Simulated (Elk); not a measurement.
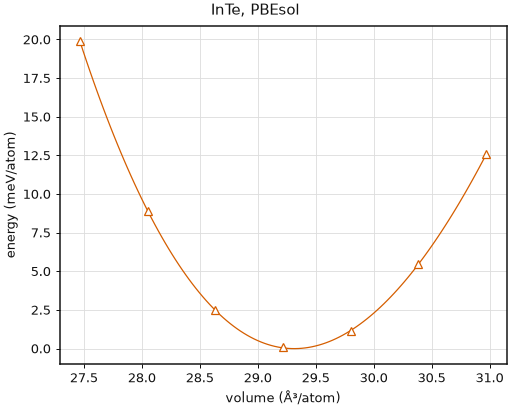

The plot gives the computed energy against volume for InTe, space group Fm-3m (No. 225).

Cell as given: a = 4.356 Å, b = 4.356 Å, c = 4.356 Å, α = 60.00°, β = 60.00°, γ = 60.00°; 2 atoms.

Computed with Elk 11.2.3 (patched build): all-electron LAPW DFT, no spin polarisation; energies at scaled volumes of the given cell, shape and fractions fixed, counted from the fit's minimum, third-order Birch-Murnaghan fit. Level: PBEsol.

k mesh 8×8×8; occupations Fermi–Dirac; smearing width 0.05 eV; potentials APW+lo converged; program settings rgkmax 10.

This calculation gives: equilibrium volume 29.32 Å³/atom and bulk modulus 48.0 GPa.

Now Te is replaced by P on all its sites, which gives InP in the same structure. Predict the effect.

The equilibrium volume falls from 29.32 to 20.31 Å³/atom (−31 %) and the bulk modulus rises from 48.0 to 85.0 GPa (+77 %).

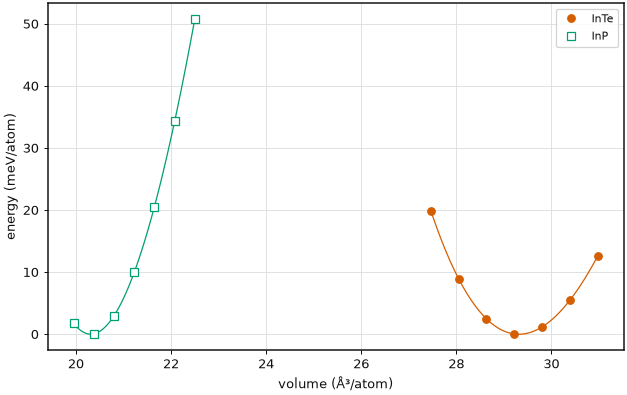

The two results together.

V0 and the bulk modulus come from third-order Birch–Murnaghan fits.

Cost: of two timed runs behind this (PBEsol equation of state; inputs of 2 atoms), the shorter needed 3.9 min of wall time and the longer 4.3 min, on 2 threads of AMD EPYC 7R13 (Zen 3) or Arm Neoverse V2. Launch command: `OMP_NUM_THREADS=2 elk`. The hosts were shared with other jobs.
